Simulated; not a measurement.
**What a change does: single-point calculation on Ni₂Ge**

System: Ni₂Ge (6 atoms in the cell).
Method of run 1: DFT PBE, scalar-relativistic, plane waves, PAW, no spin polarisation.

The structure derives from a Materials Project entry. Text and figures count atoms from 1; the logs count them from 0 in places.

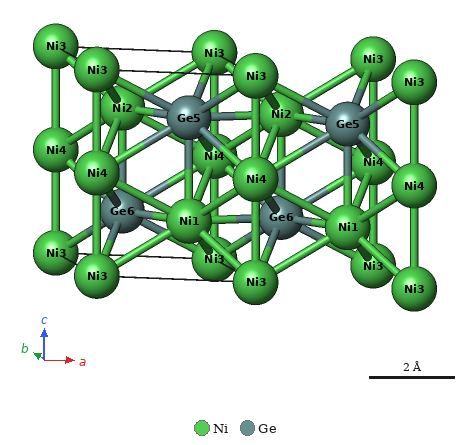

The structure as given in the input (ball-and-stick view of the cell of the calculation, repeated 2 × 1 × 1, seen slightly off an axis; atoms are numbered from 1 in the order of the input). Near neighbours in the crystal (not all of them lie inside the picture): Ni has 5 Ge at 2.26 to 2.47 Å and 6 Ni at 2.57 Å; Ni has 6 Ge at 2.57 Å and 8 Ni at 2.47 to 2.57 Å; Ge has 11 Ni at 2.26 to 2.57 Å.

The input, run 1:
```yaml
crystal:
  lattice:
    - [3.9067158426, 0.0, 0.0]
    - [-1.9533579213, 3.3833151651, 0.0]
    - [0.0, 0.0, 4.9480576818]
  atoms:
    - { symbol: Ni, position: [0.6666666667, 0.3333333333, 0.25] }
    - { symbol: Ni, position: [0.3333333333, 0.6666666667, 0.75] }
    - { symbol: Ni, position: [0.0, 0.0, 0.0] }
    - { symbol: Ni, position: [0.0, 0.0, 0.5] }
    - { symbol: Ge, position: [0.6666666667, 0.3333333333, 0.75] }
    - { symbol: Ge, position: [0.3333333333, 0.6666666667, 0.25] }
basis:
  ecutwfc: 420
kpoints:
  mp_grid: { grid: [12, 12, 8] }
hamiltonian:
  xc: pbe
scf:
  occupations: { method: gaussian, width: 0.1 }
output:
  forces: true
  stress: true
  eigenvalues: true
  write_density: true
  write_potential: true
  elf: true
  volumetric_format: npy
```

Command:
```bash
dft run input.yaml --threads 1 --pin off --max-ram 2560MiB --backend cpu --events-out ev --progress --plain --runs-dir out
```

Hardware: 1 thread of Intel Xeon @ 2.50GHz (Skylake/Cascade Lake), 16 GiB of memory available, shared host.

Output, shortened to warnings, some set-up lines, iterations and results (run 1):
```
Basis set: ecut = 420 eV, 1289 PW (Γ), exchange–correlation on 54×54×72 points (8 copies of the dense FFT grid, shifted against one another)
Symmetry: 24 space group operations
k-points: 95 of 1152
Initial density: superposition of atomic densities (neutral atoms: chi_scale 0, normalization atom), corrected by the library's trained network
[...]
SCF iter   1: F=—  HF=-31950.113500 eV  |F-HF|=—  |Δ(HF+E_count)|=         —  Δρ=1.15e-2  dr2=5.76e-2  ethr=1.77e-3  ⟨swp⟩=5.5  Hψ=18026  notcnv=0  defer=112
SCF iter   2: F=—  HF=-31950.110480 eV  |F-HF|=—  |Δ(HF+E_count)|=   3.02e-3  Δρ=4.17e-3  dr2=7.70e-3  ethr=5.76e-5  ⟨swp⟩=1.8  Hψ=7044  notcnv=0  defer=124
SCF iter   3: F=—  HF=-31950.110124 eV  |F-HF|=—  |Δ(HF+E_count)|=   3.57e-4  Δρ=8.35e-4  dr2=3.88e-4  ethr=7.70e-6  ⟨swp⟩=1.5  Hψ=5493  notcnv=0  defer=124
SCF iter   4: F=—  HF=-31950.110136 eV  |F-HF|=—  |Δ(HF+E_count)|=   1.18e-5  Δρ=2.48e-4  dr2=2.43e-5  ethr=3.88e-7  ⟨swp⟩=2.1  Hψ=9236  notcnv=0  defer=124
SCF iter   5: F=—  HF=-31950.110107 eV  |F-HF|=—  |Δ(HF+E_count)|=   2.90e-5  Δρ=1.70e-4  dr2=1.57e-5  ethr=2.43e-8  ⟨swp⟩=2.0  Hψ=8766  notcnv=0  defer=124
SCF iter   6: F=—  HF=-31950.110103 eV  |F-HF|=—  |Δ(HF+E_count)|=   3.44e-6  Δρ=4.58e-5  dr2=9.26e-7  ethr=1.57e-8  ⟨swp⟩=2.0  Hψ=6990  notcnv=0  defer=124
SCF iter   7: F=—  HF=-31950.110103 eV  |F-HF|=—  |Δ(HF+E_count)|=   3.47e-8  Δρ=2.47e-5  dr2=2.54e-7  ethr=9.26e-10  ⟨swp⟩=2.0  Hψ=8648  notcnv=0  defer=124
SCF iter   8: F=-31950.110103 eV  HF=-31950.110103 eV  |F-HF|=1.94e-8  |Δ(HF+E_count)|=   1.05e-7  Δρ=6.48e-6  dr2=1.56e-8  ethr=1.00e-10  ⟨swp⟩=12.4  Hψ=42320  notcnv=0
SCF 1 converged in 8 iterations: F = -31950.110103 eV  dr2 = 1.56e-8
SCF converged after 8 iterations
Free energy (F): -31950.110103 eV
Harris-Foulkes:  -31950.110103 eV  (|F-HF|=1.94e-8)
Internal energy: -31950.091903 eV  (E = F + TS)
E sigma→0 (E₀):  -31950.101003 eV
Entropy (-TS):   -0.018200 eV (-3.033 meV/atom)
Fermi energy:    19.499833 eV
--- Per-component energies (eV) ---
  E_band       = -1071.770063
  E_kinetic    = 1376.475165
  E_local      = -17361.960886  (includes V_loc(G=0)·N_el)
  E_nonlocal   = 3399.781474
  E_hartree    = 7426.187884
  E_xc         = -497.583426
  E_vxc        = -576.782017  (∫ρ·V_xc dr)
  E_paw        = -10577.969899  (= ΣΔE_a)
  E_vpaw       = -2761.649234  (= ΣTr[D̂ρ^β])
  E_aug_tail   = 0.002475  (compensation charges beyond the density's cutoff)
  E_ewald      = -15715.024691
  E_smearing   = -0.018200  (= −TS)
  E_closure    = 0.000000  (closes the sum)
  Σ components = -31950.110103   (vs F -31950.110103, Δ=0.00e0)
--- Forces (eV/Å), atoms counted from 1 ---
  atom   1  Ni     0.00000000    -0.00000000     0.00000000
  atom   2  Ni     0.00000000     0.00000000     0.00000000
  atom   3  Ni     0.00000000     0.00000000     0.00000000
  atom   4  Ni     0.00000000     0.00000000    -0.00000000
  atom   5  Ge     0.00000000    -0.00000000     0.00000000
  atom   6  Ge     0.00000000     0.00000000     0.00000000
  max |Σ_I F_I| component: 8.33e-17 eV/Å
--- Stress (GPa, compression-positive) ---
       21.271572      -0.000000       0.000000
        0.000000      21.271572       0.000000
        0.000000       0.000000      17.993897
  P = ⅓ Tr σ = 20.1790 GPa (201.790 kbar)
```

For run 2 the input was changed thus:
```diff
-basis:
-  ecutwfc: 420
+  dispersion: d4
-  write_density: true
-  write_potential: true
-  elf: true
-  volumetric_format: npy
```

Predict how the results change.

The total energies belong to different models, so their difference says nothing on which is more stable or more accurate. The pressure goes from 20.18 to 13.21 GPa. The number of SCF iterations is the same.

Output, shortened to warnings, some set-up lines, iterations and results (run 2):
```
Basis set: ecut = 420 eV, 1289 PW (Γ), exchange–correlation on 54×54×72 points (8 copies of the dense FFT grid, shifted against one another)
Symmetry: 24 space group operations
k-points: 95 of 1152
Initial density: superposition of atomic densities (neutral atoms: chi_scale 0, normalization atom), corrected by the library's trained network
[...]
SCF iter   1: F=—  HF=-31953.187956 eV  |F-HF|=—  |Δ(HF+E_count)|=         —  Δρ=1.15e-2  dr2=5.76e-2  ethr=1.77e-3  ⟨swp⟩=5.5  Hψ=18026  notcnv=0  defer=112
SCF iter   2: F=—  HF=-31953.184937 eV  |F-HF|=—  |Δ(HF+E_count)|=   3.02e-3  Δρ=4.17e-3  dr2=7.70e-3  ethr=5.76e-5  ⟨swp⟩=1.8  Hψ=7044  notcnv=0  defer=124
SCF iter   3: F=—  HF=-31953.184580 eV  |F-HF|=—  |Δ(HF+E_count)|=   3.57e-4  Δρ=8.35e-4  dr2=3.88e-4  ethr=7.70e-6  ⟨swp⟩=1.5  Hψ=5493  notcnv=0  defer=124
SCF iter   4: F=—  HF=-31953.184592 eV  |F-HF|=—  |Δ(HF+E_count)|=   1.18e-5  Δρ=2.48e-4  dr2=2.43e-5  ethr=3.88e-7  ⟨swp⟩=2.1  Hψ=9236  notcnv=0  defer=124
SCF iter   5: F=—  HF=-31953.184563 eV  |F-HF|=—  |Δ(HF+E_count)|=   2.90e-5  Δρ=1.70e-4  dr2=1.57e-5  ethr=2.43e-8  ⟨swp⟩=2.0  Hψ=8766  notcnv=0  defer=124
SCF iter   6: F=—  HF=-31953.184559 eV  |F-HF|=—  |Δ(HF+E_count)|=   3.44e-6  Δρ=4.58e-5  dr2=9.26e-7  ethr=1.57e-8  ⟨swp⟩=2.0  Hψ=6990  notcnv=0  defer=124
SCF iter   7: F=—  HF=-31953.184559 eV  |F-HF|=—  |Δ(HF+E_count)|=   3.47e-8  Δρ=2.47e-5  dr2=2.54e-7  ethr=9.26e-10  ⟨swp⟩=2.0  Hψ=8648  notcnv=0  defer=124
SCF iter   8: F=-31953.184559 eV  HF=-31953.184559 eV  |F-HF|=1.94e-8  |Δ(HF+E_count)|=   1.05e-7  Δρ=6.48e-6  dr2=1.57e-8  ethr=1.00e-10  ⟨swp⟩=8.4  Hψ=24817  notcnv=0
SCF 1 converged in 8 iterations: F = -31953.184559 eV  dr2 = 1.57e-8
SCF converged after 8 iterations
Free energy (F): -31953.184559 eV
Harris-Foulkes:  -31953.184559 eV  (|F-HF|=1.94e-8)
Internal energy: -31953.166359 eV  (E = F + TS)
E sigma→0 (E₀):  -31953.175459 eV
Entropy (-TS):   -0.018200 eV (-3.033 meV/atom)
Fermi energy:    19.499833 eV
--- Per-component energies (eV) ---
  E_band       = -1071.770063
  E_kinetic    = 1376.475165
  E_local      = -17361.960887  (includes V_loc(G=0)·N_el)
  E_nonlocal   = 3399.781473
  E_hartree    = 7426.187885
  E_xc         = -497.583426
  E_vxc        = -576.782017  (∫ρ·V_xc dr)
  E_paw        = -10577.969897  (= ΣΔE_a)
  E_vpaw       = -2761.649233  (= ΣTr[D̂ρ^β])
  E_aug_tail   = 0.002475  (compensation charges beyond the density's cutoff)
  E_ewald      = -15715.024691
  E_disp       = -3.074456  (pairwise vdW)
  E_smearing   = -0.018200  (= −TS)
  E_closure    = -0.000000  (closes the sum)
  Σ components = -31953.184559   (vs F -31953.184559, Δ=0.00e0)
--- Forces (eV/Å), atoms counted from 1 ---
  atom   1  Ni     0.00000000    -0.00000000     0.00000000
  atom   2  Ni     0.00000000     0.00000000     0.00000000
  atom   3  Ni     0.00000000     0.00000000     0.00000000
  atom   4  Ni     0.00000000     0.00000000    -0.00000000
  atom   5  Ge    -0.00000000    -0.00000000     0.00000000
  atom   6  Ge    -0.00000000     0.00000000     0.00000000
  max |Σ_I F_I| component: 5.55e-17 eV/Å
--- Stress (GPa, compression-positive) ---
       14.294459      -0.000000       0.000000
        0.000000      14.294459       0.000000
        0.000000       0.000000      11.049993
  P = ⅓ Tr σ = 13.2130 GPa (132.130 kbar)
```

The two runs side by side:

| quantity | run 1 | run 2 |
| --- | --- | --- |
| outcome | converged | converged |
| free energy per atom (eV) | −5325.0184 | −5325.5308 |
| energy per atom, smearing taken to zero (eV) | −5325.0168 | −5325.5292 |
| gap on the mesh (eV) | 0.00 | 0.00 |
| pressure (GPa) | 20.18 | 13.21 |
| largest force (eV/Å) | 0.000 | 0.000 |
| SCF iterations | 8 | 8 |
| irreducible k-points | 95 | 95 |
| plane waves at Γ | 1289 | 1289 |
| wall time (shared host) | 25 s | 20 s |

For both runs: The run has no spin polarisation, so a magnetic state may lie lower. For run 1: The cell is under a pressure of 20 GPa at this level, so it is not at its volume of zero pressure. For run 2: The cell is under a pressure of 13.2 GPa at this level, so it is not at its volume of zero pressure.
